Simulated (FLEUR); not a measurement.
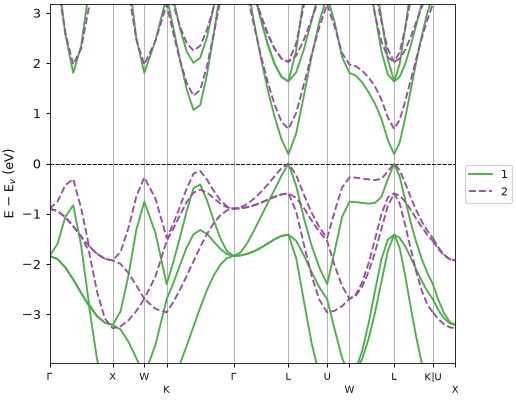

Band structures of rocksalt PbSe, space group Fm-3m, 2 atoms in the primitive cell, in two conditions, on a common k axis. Each is counted from its own valence-band top. Level of theory: LDA, all-electron, no spin polarisation, no spin-orbit coupling; code FLEUR MaX-R8.1 (later development tree).

Which set of bands belongs to which condition: 28.67 Å³ per atom or 35.84 Å³ per atom?

Answer. 1: 28.67 Å³ per atom; 2: 35.84 Å³ per atom. At 28.67 Å³ per atom the gap along the path is 0.19 eV, direct; at 35.84 Å³ per atom the gap along the path is 0.69 eV, direct.

The top valence band spans 3.2 eV in the first set and 1.9 eV in the second.

Spin-orbit coupling is left out, which matters for Pb and Se and can close so small a gap.

Time and hardware: of two timed runs behind this (LDA band structure), the shorter took 42 s of wall time and the longer 50 s, on one thread of Arm Neoverse V1 or Intel Xeon Platinum 8488C (Sapphire Rapids). Shared hosts.
